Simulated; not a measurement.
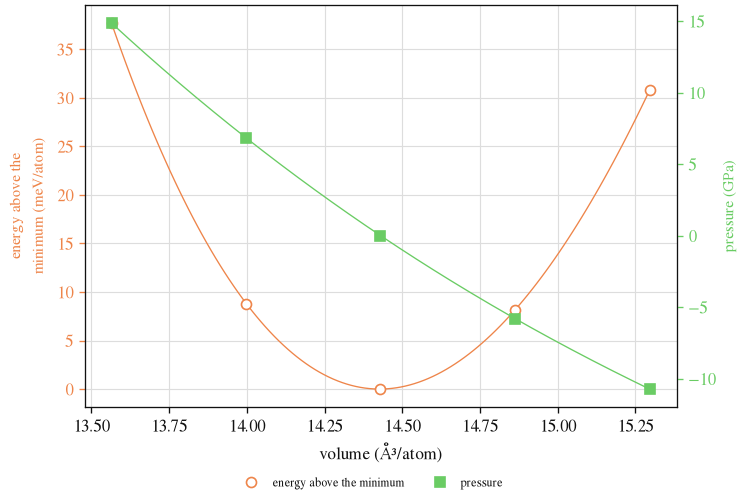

The plot gives the computed energy above the minimum and pressure against volume for TiRh, space group P4/mmm (No. 123).

Cell as given: a = 2.926 Å, b = 2.926 Å, c = 3.370 Å, α = 90.00°, β = 90.00°, γ = 90.00°; 2 atoms.

Method: third-order Birch-Murnaghan fit to density functional energies at scaled volumes of the given relaxed cell, shape and atoms relaxed at each volume (as far as symmetry leaves them free); energies count from the fitted minimum; plane waves with PAW datasets, Γ-centred k mesh. Level: PBEsol, no spin polarisation.

| setting | value |
| --- | --- |
| wave cutoff | 420 eV |
| k mesh | 14×14×12 |
| occupations | Gaussian |
| smearing width | 0.1 eV |

**What equilibrium volume and bulk modulus follow from the curve?**

A third-order Birch–Murnaghan fit gives V0 = 14.43 Å³/atom, B0 = 210 GPa and B′ = 4.4.

**What does the pressure do across the range?**

It falls from 14.87 GPa at volume 13.565 Å³/atom to −10.73 GPa at 15.296 Å³/atom, and changes sign near 14.43 Å³/atom.

**Is there a gap?**

No, the levels on the k mesh show a metal at every point.

Wall times with 2 atoms in the input, where recorded: PBEsol fixed-volume relaxation (4 runs), 14 to 16 s each; PBEsol cell relaxation, 34 s. They ran on one thread of Arm Neoverse V2. Each time covers all that its run computed. The hosts were shared with other jobs. The program was a development build.
